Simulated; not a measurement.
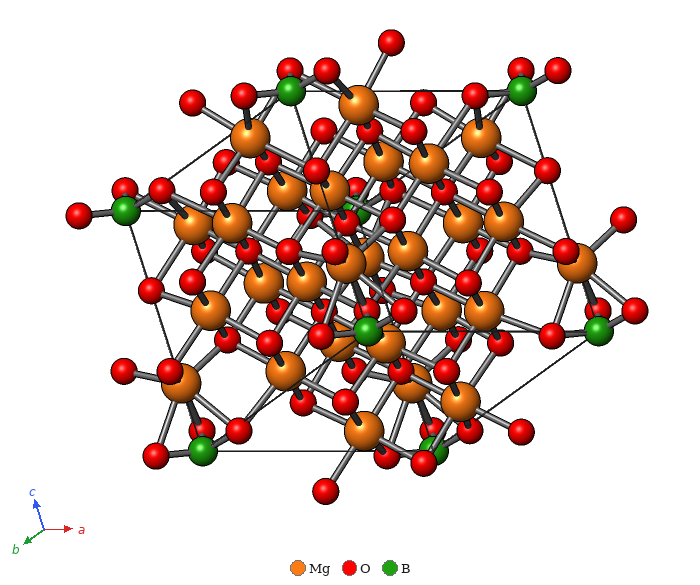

The image is a ball-and-stick drawing of a crystal, viewed from a general direction. The parallelepiped is the simulation cell. Some neighbours outside the box are added.

Caption:

Chemical formula Mg16BO16. It has 33 atoms to the cell (16 Mg, 1 B, 16 O). B bonds to three O. The bonds build a three-dimensional framework.

The initial geometry was a structure listed in the Materials Project, repeated into a supercell with a point defect put in. The atoms were relaxed in a fixed cell with DFT PBE, scalar-relativistic, plane waves, PAW.

The PBE relaxation behind this (33 atoms in its input) needed 2.6 min on 4 threads of Intel Xeon Platinum 8488C (Sapphire Rapids), with a peak memory of 1.4 GiB. The host was shared, and the program was a development build.
